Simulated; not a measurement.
## Electronic structure of ZrO$_{2}$ in real space

Input

```
crystal:
  lattice:
    - [4.8676509961, 0.0, 0.0]
    - [0.0, 4.8676509961, 0.0]
    - [0.0, 0.0, 3.2570304787]
  atoms:
    - { symbol: Zr, position: [0.0, 0.0, 0.0] }
    - { symbol: Zr, position: [0.5, 0.5, 0.5] }
    - { symbol: O, position: [0.7087704278, 0.2912295722, 0.0] }
    - { symbol: O, position: [0.1942437746, 0.1942437746, 0.5] }
    - { symbol: O, position: [0.8057562254, 0.8057562254, 0.5] }
    - { symbol: O, position: [0.3057562254, 0.6942437746, 0.0] }
basis:
  ecutwfc: 500
kpoints:
  mp_grid: { grid: [6, 6, 8] }
hamiltonian:
  xc: r2scan
scf:
  occupations: { method: gaussian, width: 0.05 }
output:
  forces: true
  stress: true
  eigenvalues: true
  write_density: true
  write_potential: true
  elf: true
  volumetric_format: npy
```

Command:

```sh
dft run input.yaml --threads 1 --pin off --max-ram 2560MiB --backend cpu --events-out ev --progress --plain --runs-dir out
```

Below, planes, directions and counts refer to the conventional cell (a = 3.26 Å, b = 6.88 Å, c = 6.88 Å, α = 90.00°, β = 90.00°, γ = 90.00°).

Space group Amm2; a structure from a database of computed crystals, not necessarily the ambient phase; changed on purpose from its base cell (atom 3 (O) moved +0.100 A towards its neighbour atom 1 (Zr) at 2.105 A); not relaxed (largest force 2.0 eV/Å).

All numbers below come from an electronic-structure code, DFT r2SCAN, scalar-relativistic, plane waves, PAW.

The density is the valence pseudo-density of a PAW calculation; it isn't the true density close to the nuclei.

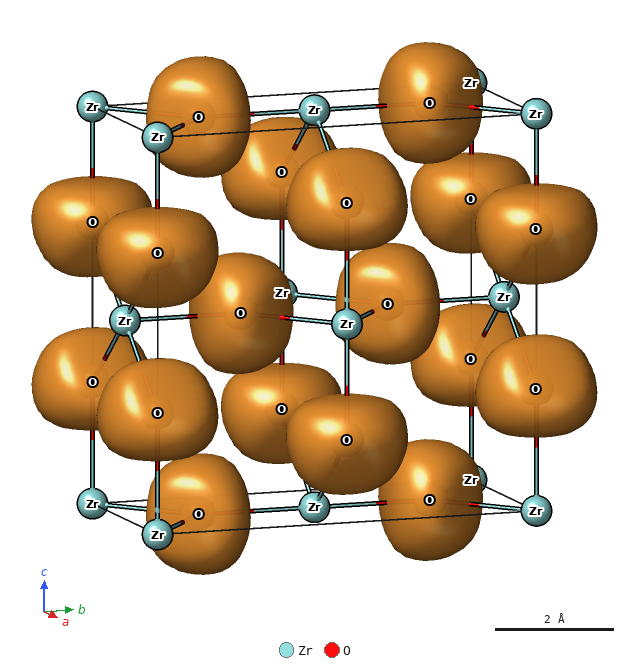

Figure 1. Isosurface of the electron localisation function at 0.6 (orange), seen slightly off an axis. Only the valence region is drawn (cores and ρ < 0.01 e/Å³ removed). Sticks mark near contacts.

### Identify the bonds, lone pairs and shells in this picture.

The ELF exceeds this value in eight regions wrapped around O (the valence shell of each), counted in one cell of 12 atoms. Any copies at cell faces, edges or corners count once. Along the contacts the grid gives the following. Zr–O (2.00 Å): the ELF peaks at about 0.80 in the valence shell of O, 0.6 Å from its nucleus, and drops to about 0.25 between the two atoms (no shared electron pair shows on this line). Zr–O (2.10 Å): the ELF peaks at about 0.80 in the valence shell of O, 0.6 Å from its nucleus, and drops to about 0.20 between the two atoms; no shared electron pair shows on this line.

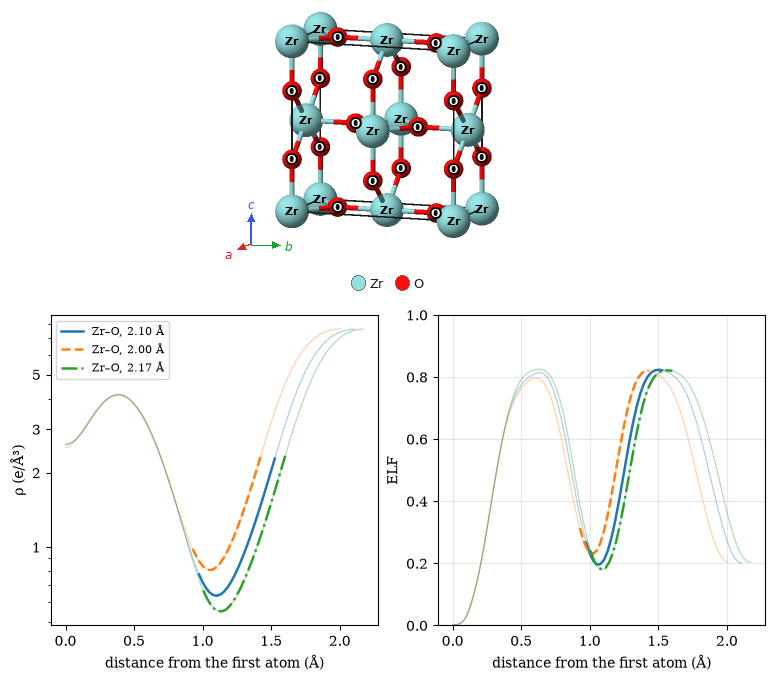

Figure 2. Valence charge density (pseudo) and electron localisation function along straight lines between neighbouring atoms. Thin, pale parts lie inside the atomic spheres. The structure is drawn too.

### What can be read from the curves?

Zr–O (2.10 Å): the density is about 0.65 e/Å³ at the midpoint; the ELF peaks at about 0.80 in the valence shell of O, 0.6 Å from its nucleus, and drops to about 0.20 between the two atoms; no shared electron pair shows on this line.
Zr–O (2.00 Å): ρ is about 0.84 e/Å³ halfway; the ELF peaks at about 0.80 in the valence shell of O, 0.6 Å from its nucleus, and drops to about 0.25 between the two atoms: no localised pair shows between them.
Zr–O (2.17 Å): ρ is about 0.56 e/Å³ halfway; the ELF peaks at about 0.80 in the valence shell of O, 0.6 Å from its nucleus, and drops to about 0.20 between the two atoms; no shared electron pair shows on this line.

### Metal or insulator at this level of theory?

It is gapped, with a Kohn–Sham gap of 3.9 eV on the k-point mesh (the band edges may lie off the mesh, which would make the gap smaller).

Run time: the r2SCAN single point behind this (6 atoms in its input) needed 69 s of wall time on one thread of Intel Xeon at 2.5 GHz (Skylake/Cascade Lake), with a peak memory of 0.52 GiB. The host was shared with other jobs. The program was a development build.
